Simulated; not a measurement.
Consider Cu.

```yaml
crystal:
  lattice:
    - [11.56832, 0.00000, 0.00000]
    - [0.00000, 2.25464, 0.00000]
    - [-4.59485, 0.00000, 21.74316]
  atoms:
    - { symbol: Cu, position: [0.50000, 0.50000, 0.50000] }
```

Space group P2/m; a structure from a database of computed crystals, not necessarily the ambient phase; computed without spin polarisation.

All numbers below come from an electronic-structure code, DFT PBEsol+D3(BJ), scalar-relativistic, plane waves, PAW.

Question: What will maps of the valence pseudo-density and electron localisation function show?

Answer: Cu–Cu (2.25 Å): ρ at the midpoint is about 0.41 e/Å³; the ELF is about 0.20 at the midpoint; no localised pair shows between them.

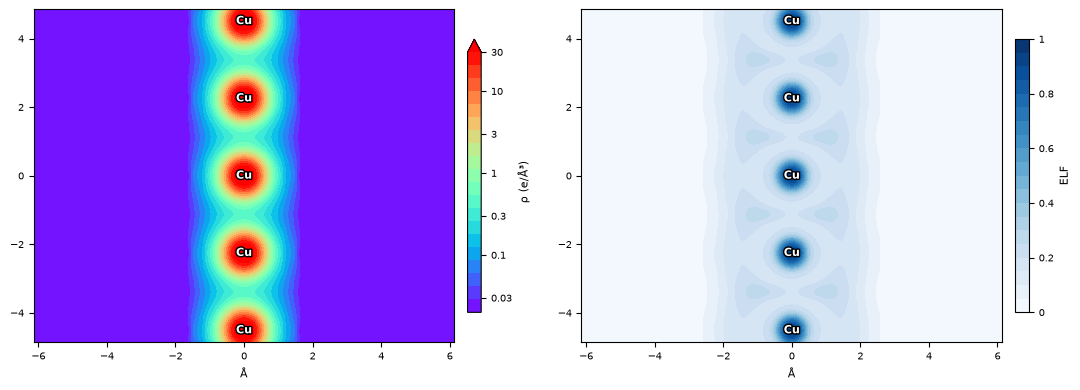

Computed valence pseudo-density and electron localisation function on the (001) plane of the conventional cell, in this order. 

The PBEsol+D3(BJ) single point behind this took 60 s on one thread of Intel Xeon 6975P-C (Granite Rapids), with a peak memory of 1.6 GiB. The host was shared with other jobs. The program was a development build.
